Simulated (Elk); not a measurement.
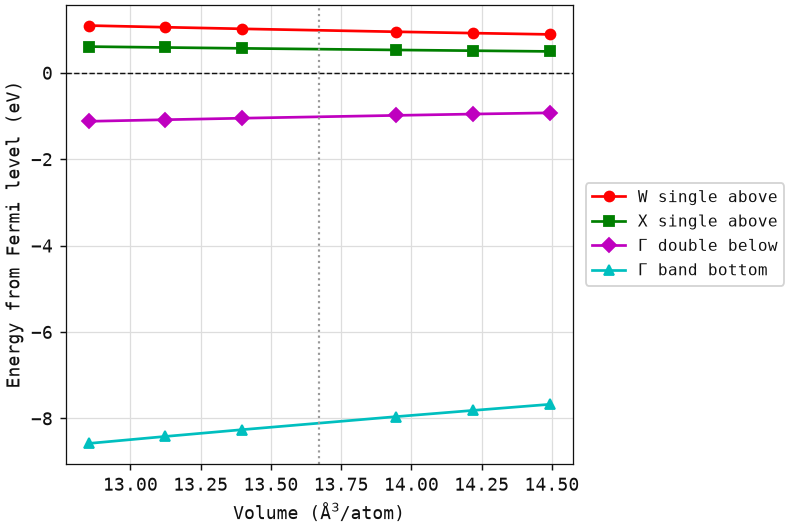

Levels at named k points against volume, from the Fermi level of each run. Each is named by its point, its degeneracy (spin aside) and its side of the Fermi level at the middle volume, where it is the nearest level on that side; the band bottom is the lowest valence level above the core-like shells. One run is left out (dotted line).

System: fcc Rh, space group Fm-3m, 1 atom in the primitive cell. The cell is scaled at fixed shape and fractional positions; at the middle volume, cubic a = 3.796 Å. Level of theory: LDA, all-electron APW+lo, no spin polarisation, no spin-orbit coupling, 12×12×12 k mesh, Fermi-Dirac smearing of 0.05 eV; code Elk.

| volume | W single above (eV) | X single above (eV) | Γ double below (eV) | Γ band bottom (eV) |
| --- | --- | --- | --- | --- |
| 12.85 Å³/atom | 1.09 | 0.61 | −1.12 | −8.58 |
| 13.12 Å³/atom | 1.05 | 0.59 | −1.09 | −8.42 |
| 13.40 Å³/atom | 1.02 | 0.57 | −1.05 | −8.26 |
| 13.94 Å³/atom | 0.95 | 0.53 | −0.99 | −7.96 |
| 14.22 Å³/atom | 0.92 | 0.51 | −0.95 | −7.82 |
| 14.49 Å³/atom | 0.89 | 0.49 | −0.93 | −7.67 |

**Estimate the levels at 13.67 Å³/atom.**

Fits against the logarithm of the volume give +0.99 eV for W single above, +0.55 eV for X single above, −1.02 eV for Γ double below and −8.11 eV for Γ band bottom. The run gives +0.98, +0.55, −1.02 and −8.11 eV; the largest miss is under 0.01 eV.

**How does the occupied bandwidth scale with volume?**

The Fermi level lies 8.58 eV above the band bottom at the smallest volume and 7.67 eV at the largest, a power law of about V^−0.93.

The Fermi level is that of this mesh and smearing.

Timing: 7 timed runs behind this (LDA equation of state) took 18 to 23 s of wall time each (median 20 s), on 2 threads of AMD EPYC 7R43 (Zen 3). Launch command: `OMP_NUM_THREADS=2 elk`. The hosts were shared with other jobs, which can slow a run.
